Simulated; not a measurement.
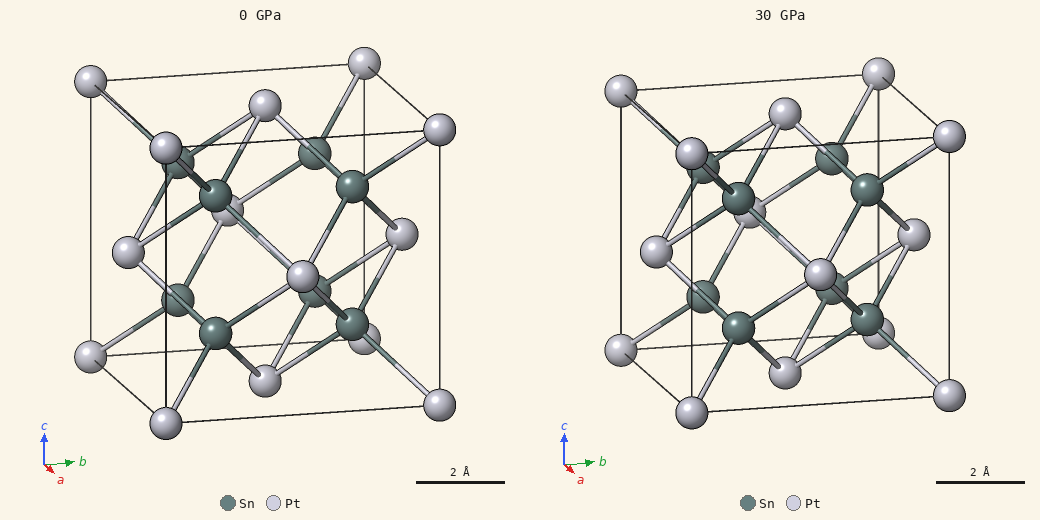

Sn₂Pt, fluorite (CaF₂ type), space group Fm-3m (No. 225), relaxed (cell and atoms) under a series of hydrostatic pressures; the conventional cell is drawn at the lowest and the highest, to one scale (sticks follow a distance rule). The start was a structure as deposited in the Crystallography Open Database.

Alike in all runs: unnamed code; functional r2SCAN; potentials built-in PAW; cutoff 500 eV; k mesh 7 × 7 × 7 on the run's cell of 3 atoms; occupations fermi-dirac, width 0.05 eV; no spin polarisation; no spin-orbit coupling.

```tsv
pressure (GPa)	volume (Å³/atom)	a (Å)
0.0	22.724	6.485
2.0	22.334	6.447
5.0	21.797	6.395
10.0	21.046	6.321
20.0	?	?
30.0	18.944	6.103
```

> Fit a third-order Birch-Murnaghan equation to the rows given and use it to fill in the volume that is left out.

The fit gives V0 = 22.72 Å³/atom, B0 = 109 GPa and B0′ = 4.5, which puts the volume at 20.0 GPa at 19.85 Å³/atom. The run gave volume 19.842 Å³/atom; a 6.198 Å.

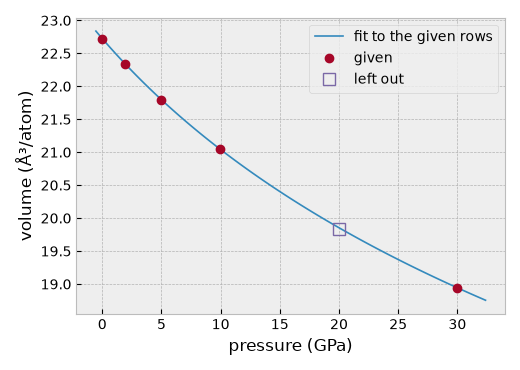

Volume against pressure, with the fit. The structure was kept in its own symmetry, so a change to another phase within this range wouldn't be seen.

Caveat: the plane-wave basis is chosen anew once the cell has moved, so the energies of steps on either side of that aren't comparable; the PAW data sets were made with another functional, which shifts forces and pressure a little; spin-orbit coupling is left out, which matters for Pt, if less for volumes and forces than for levels.

Timing: 6 timed runs behind this (r2SCAN cell relaxation; inputs of 3 atoms) took 12 to 21 s of wall time each (median 16 s), on 2 threads of Arm Neoverse V2. Launch command: `dft run input.yaml --threads 2 --pin off --max-ram 5632MiB --backend cpu --events-out ev --progress --plain --runs-dir out`. The hosts were shared, and the program was a development build.
